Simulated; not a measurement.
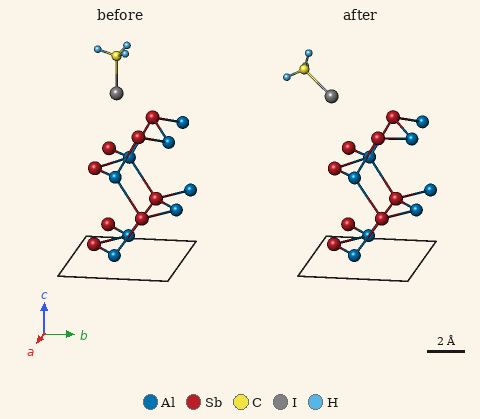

The structure of a slab of composition Al$_{8}$Sb$_{8}$H$_{3}$CI (cut from the F-43m phase) before (left) and after (right) a constrained relaxation, at one scale.

Style: ball-and-stick. Shown: the cell of the calculation, outlined in the plane, without the vacuum (origin shifted), slightly off an axis.

Case: 1 CH3I a cell, upright, over a hollow Sb-Al-Sb site. The slab is the (1 1 0) face of AlSb with CH3I on it. 8 atoms are held fixed.

Computed with DFT PBE+D3(BJ), scalar-relativistic, plane waves, PAW.

Input
```yaml
crystal:
  lattice:
    - [8.6961437644, 0.0, 0.0]
    - [0.0, 6.149102226, 0.0]
    - [0.0, 0.0, 27.0239078233]
  atoms:
    - { symbol: Al, position: [0.5, 0.75, 0.2960341655] }
    - { symbol: Al, position: [0.0, 0.75, 0.2960341655] }
    - { symbol: Sb, position: [0.25, 0.5, 0.2960341655] }
    - { symbol: Sb, position: [0.75, 0.5, 0.2960341655] }
    - { symbol: Al, position: [0.75, 0.25, 0.3764827799] }
    - { symbol: Al, position: [0.25, 0.25, 0.3764827799] }
    - { symbol: Sb, position: [0.5, 0.0, 0.3764827799] }
    - { symbol: Sb, position: [0.0, 0.0, 0.3764827799] }
    - { symbol: Al, position: [0.0, 0.7578550851, 0.461110694] }
    - { symbol: Al, position: [0.5, 0.7578550851, 0.461110694] }
    - { symbol: Sb, position: [0.75, 0.5085131202, 0.456421495] }
    - { symbol: Sb, position: [0.25, 0.5085131202, 0.456421495] }
    - { symbol: Al, position: [0.25, 0.1792697672, 0.5182255866] }
    - { symbol: Al, position: [0.75, 0.1792697672, 0.5182255866] }
    - { symbol: Sb, position: [0.0, -0.0306283204, 0.5476952399] }
    - { symbol: Sb, position: [0.5, -0.0306283204, 0.5476952399] }
    - { symbol: C, position: [0.75, 0.7060043754, 0.6954162885] }
    - { symbol: I, position: [0.75, 0.7060043754, 0.6165231834] }
    - { symbol: H, position: [0.8456940368, 0.809066027, 0.7091004678] }
    - { symbol: H, position: [0.6390442597, 0.7716778854, 0.7091004678] }
    - { symbol: H, position: [0.7652579217, 0.5372845718, 0.7091004678] }
basis:
  ecutwfc: 420
kpoints:
  mp_grid: { grid: [2, 3, 1] }
hamiltonian:
  xc: pbe
  dispersion: d3bj
scf:
  occupations: { method: gaussian, width: 0.05 }
output:
  forces: true
  eigenvalues: true
  write_density: true
  write_potential: true
  elf: true
  volumetric_format: npy
relax:
  adjacent_minimum: "off"
  f_tol: 0.04
  max_steps: 100
  constraints: [{ sites: [0, 1, 2, 3, 4, 5, 6, 7] }]
efield:
  axis: 3
  dipole_correction: true
  ramp_width: 0.04
```

Launched with:
```bash
dft run input.yaml --threads 4 --pin off --max-ram 10240MiB --backend cpu --events-out ev --progress --plain --runs-dir out
```

### Describe what moved and what it gained.

The largest move is that of H20, 3.78 Å at 68° to the normal (−c side). By element the largest moves are H 3.78 Å, C 3.10 Å, I 1.40 Å, Al 0.28 Å, Sb 0.07 Å. The cell doesn't change. Near-neighbour distances that change, for instance: Al14–I18 4.189 → 2.925 Å, C17–I18 2.132 → 2.173 Å, Al14–Sb16 2.651 → 2.678 Å, Al5–Sb11 2.682 → 2.658 Å. New near contacts form: Al14–I18 (4.19 → 2.92 Å). Bond angles that change, for instance: Al9–Sb15–Al14 88.5° → 96.4°, Al5–Sb11–Al14 93.2° → 99.9°, Al10–Sb16–Al14 88.5° → 94.2°. The energy falls by 1.056 eV per cell of the calculation in 29 geometry steps. The largest force component left free by the constraints goes from 1.2 to 0.023 eV/Å.

Limits of the set-up: the periodic images lie only 6.1 Å apart, so the values are limited by the cell's size.

Time and hardware: the PBE+D3(BJ) relaxation behind this (21 atoms in its input) took 14 min of wall time on 4 threads of Arm Neoverse V1, with a peak memory of 2.7 GiB. The host was shared, and the program was a development build.
